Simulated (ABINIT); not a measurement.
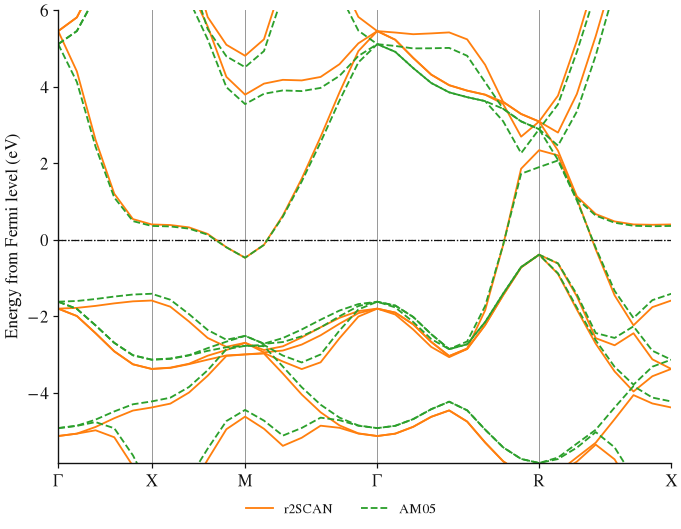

Band structures of CsCl-type RhAl, space group Pm-3m, 2 atoms in the cell (cubic a = 2.977 Å), by two methods on the same cell. Each is counted from its own Fermi level.

What changes from one method to the other?

Answer. Both give a metal. Levels within 1 eV of the Fermi level in either run differ by 0.02 eV on average and by 0.05 eV at most (between Γ and X). Filled levels 1 to 5 eV under it lie 0.19 eV deeper on average in r2SCAN than in AM05.

Settings. r2SCAN: JTH PAW PBE v2.0, no spin polarisation, no spin-orbit coupling, 9×9×9 k mesh, 517 eV cutoff, Fermi-Dirac smearing of 0.05 eV (ABINIT 10.8.3 (patched build)). AM05: JTH PAW PBE v2.0, no spin polarisation, no spin-orbit coupling, 9×9×9 k mesh, 517 eV cutoff, Fermi-Dirac smearing of 0.05 eV (ABINIT 10.8.3 (patched build)).

Bands are joined in order of energy. The PAW data sets were made with another functional. The cell comes from a database of computed structures, and whether it is the stable form of this composition wasn't checked.

Wall time of the runs with 2 atoms in the input: AM05 band structure, 25 s; r2SCAN band structure, 67 s. They ran on one thread of Arm Neoverse V1. Launch command: `abinit run.abi > log 2>&1`. This isn't a like-for-like benchmark. The hosts were shared, so the times are rough.
